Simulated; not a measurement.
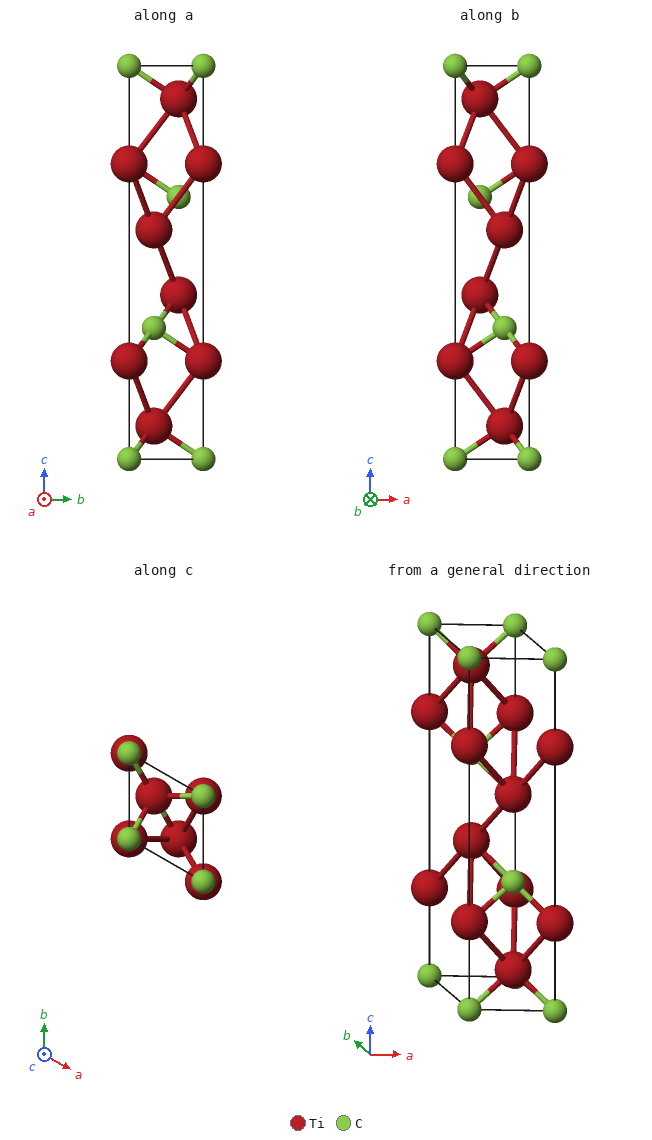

Ball-and-stick drawing of the structure, looking along the a axis, along the b axis, along the c axis and from a general direction. Thin lines show the conventional unit cell, with boundary atoms drawn in all their periodic places.

Question: Count the atoms and give the formula.

Answer: Ti$_{2}$C. The cell holds 6 Ti, 3 C, counting shared atoms by their share.

Question: What kind of lattice is this?

Answer: Rhombohedral (trigonal R) lattice; the crystal system is trigonal.

Question: Determine the space group.

Answer: R-3m (No. 166), with Ti on 6c and C on 3a.

The structure comes from a structure listed in the Materials Project. It was relaxed with DFT PBE, scalar-relativistic, plane waves, PAW under a constraint or pressure on the cell, so some stress remains.

At this level of theory the cell isn't at rest (compressed, at 30 GPa), so its distances can differ from those at equilibrium, the more so the softer the solid.

Timing: the run behind this (3 atoms in its input) took 3.1 min of wall time on one thread (processor not recorded). The program was a development build.
